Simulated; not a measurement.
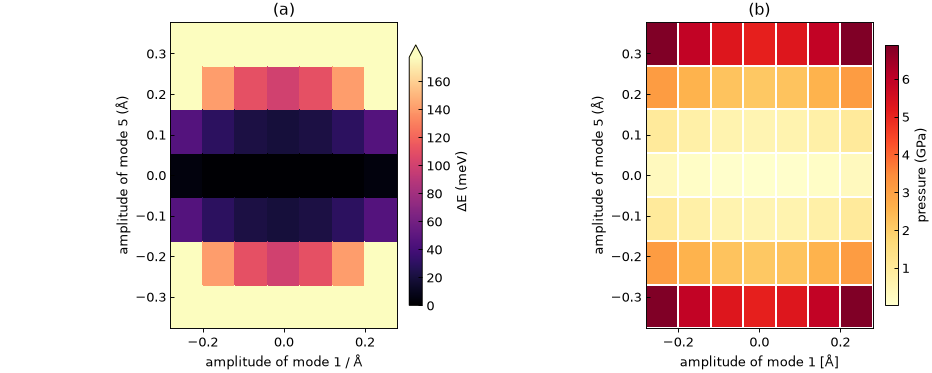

GaSb (Immm, No. 71; 2 atoms in the cell). 
- The energy is mapped over two normal modes frozen in (zone-centre modes of the 2-atom cell of this scan).
- First axis: amplitude of mode 1 (20i cm⁻¹), largest displacement. Second axis: amplitude of mode 5 (84 cm⁻¹), largest displacement.
- Nothing is relaxed (the cell and all other modes fixed).
- The scan uses a 7 × 7 grid; 16 points were computed and 33 follow by symmetry.
- Points are written as (first, second).
- Energies are in meV per cell, from the lowest grid point.
- Computed with an electronic-structure code, DFT PBE, scalar-relativistic, plane waves, PAW. Settings: cutoff 420 eV, k-mesh 16×16×16, gaussian smearing 0.15 eV, no spin polarisation.

Panel (a) is the energy; panel (b) is the computed pressure, in GPa.

In the figure: one coloured cell a grid point, one colour for all values above the top of the scale.

Question: How does the pressure vary over the map, and what is it at the lowest grid point?

Answer: It runs from 0.0 GPa at (0.00 Å, 0.000 Å) to 6.9 GPa at (−0.24 Å, −0.324 Å). At the lowest grid point, (−0.08 Å, 0.000 Å), it is 0.0 GPa.

```csv
"second ↓, first →",−0.24,−0.16,−0.08,0.00,0.08,0.16,0.24
0.324,6.9,5.9,5.3,5.1,5.3,5.9,6.9
0.216,3.1,2.6,2.2,2.1,2.2,2.6,3.1
0.108,1.0,0.7,0.6,0.5,0.6,0.7,1.0
0.000,0.3,0.1,0.0,0.0,0.0,0.1,0.3
−0.108,1.0,0.7,0.6,0.5,0.6,0.7,1.0
−0.216,3.1,2.6,2.2,2.1,2.2,2.6,3.1
−0.324,6.9,5.9,5.3,5.1,5.3,5.9,6.9
```

PAW datasets: the set soft_1.

The run behind this (2 atoms in its input) needed 19 min of wall time on 2 threads of Arm Neoverse N1. The command was `dft run input.yaml --threads 2 --pin off --max-ram 4096MiB --backend cpu --events-out ev --progress --plain --runs-dir out`. The host was shared, and the program was a development build.
